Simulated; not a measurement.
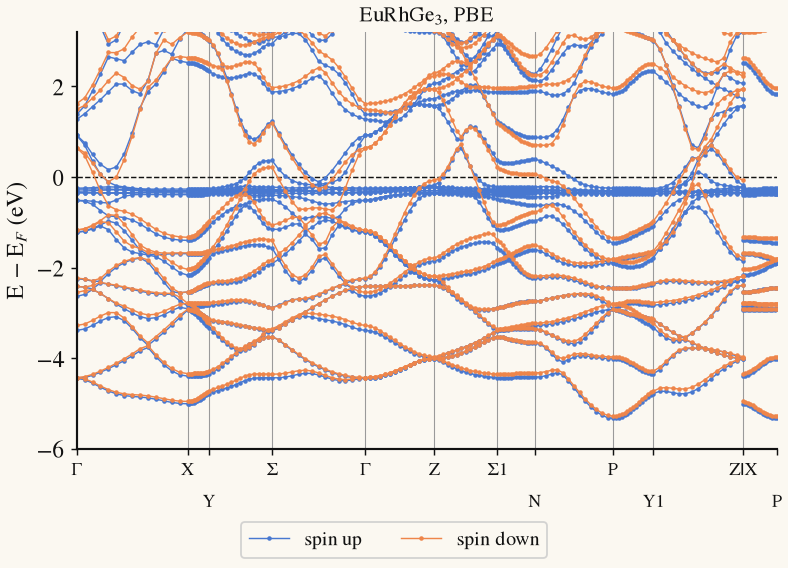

Band structure. Energies are counted from the Fermi level.

### What lattice type does the k path imply?

A body-centred tetragonal lattice: the path Γ–X–Y–Σ–Γ–Z–Σ1–N–P–Y1–Z|X–P runs through the special points of its Brillouin zone.

This input was run:

```yaml
crystal:
  lattice:
    - [-2.20491697, 2.20491697, 5.03500191]
    - [2.20491697, -2.20491697, 5.03500191]
    - [2.20491697, 2.20491697, -5.03500191]
  atoms:
    - { symbol: Eu, position: [0.00195683, 0.00195683, 0.0], spin: 7.0 }
    - { symbol: Rh, position: [0.3487667, 0.3487667, 0.0], spin: 0.6 }
    - { symbol: Ge, position: [0.58653914, 0.58653914, 0.0] }
    - { symbol: Ge, position: [0.74426867, 0.24426867, 0.5] }
    - { symbol: Ge, position: [0.24426867, 0.74426867, 0.5] }
hamiltonian:
  xc: pbe
  pseudopotentials: { kind: paw }
magnetization:
  spin_polarized: true
kpoints:
  mp_grid: { grid: [9, 9, 9] }
  band_path:
    path:
      - [[0.0, 0.0, 0.0], [0.0, 0.0, 0.5], [-0.0958860007, 0.0958860007, 0.5], [-0.2979430003, 0.2979430003, 0.2979430003], [0.0, 0.0, 0.0], [0.5, 0.5, -0.5], [0.2979430003, 0.7020569997, -0.2979430003], [0.0, 0.5, 0.0], [0.25, 0.25, 0.25], [0.5, 0.5, -0.0958860007], [0.5, 0.5, -0.5]]
      - [[0.0, 0.0, 0.5], [0.25, 0.25, 0.25]]
    npoints: 14
scf:
  occupations: { method: fermi_dirac, width: 0.05 }
  n_extra_bands: 12
output:
  forces: true
  stress: true
  eigenvalues: true
  fatbands: false
```

System: EuRhGe3, space group I4mm (No. 107), 5 atoms in the primitive cell.

Computed with an electronic-structure code: PBE, built-in PAW, collinear spin, ferromagnetic start, no spin-orbit coupling, 9×9×9 k mesh, 420 eV cutoff, Fermi-Dirac smearing of 0.05 eV.

### Is there a gap at the Fermi level?

A metal: 4 spin-up and 3 spin-down bands cross the Fermi level along this path.

### Are there flat bands near the Fermi level?

4 bands within 1.5 eV of the Fermi level are narrower than 0.3 eV along the path; they lie between −0.6 and −0.2 eV and signal localised states.

The run ends ferromagnetic, with 6.72 μB a cell. Without U or exact exchange the open f shell lies at the Fermi level, which spoils levels, moments and volumes. Spin-orbit coupling is left out, which matters for Eu. The magnetic state is the one that this start led to; another may lie lower. The cell is a database's computed one. In reduced coordinates of the cell that was run, X is (0, 0, 0.5), Y is (−0.096, 0.096, 0.5), Σ is (−0.298, 0.298, 0.298), Z is (0.5, 0.5, −0.5), Σ1 is (0.298, 0.702, −0.298), N is (0, 0.5, 0), P is (0.25, 0.25, 0.25) and Y1 is (0.5, 0.5, −0.096).

Time and hardware: the PBE band structure behind this (5 atoms in its input) took 53 s (wall time) on 2 threads of Intel Xeon Platinum 8488C (Sapphire Rapids), with a peak memory of 0.96 GiB. Command: `dft run input.yaml --threads 2 --pin off --max-ram 5632MiB --backend cpu --events-out ev --progress --plain --runs-dir out`. The host was shared with other jobs. The program was a development build.
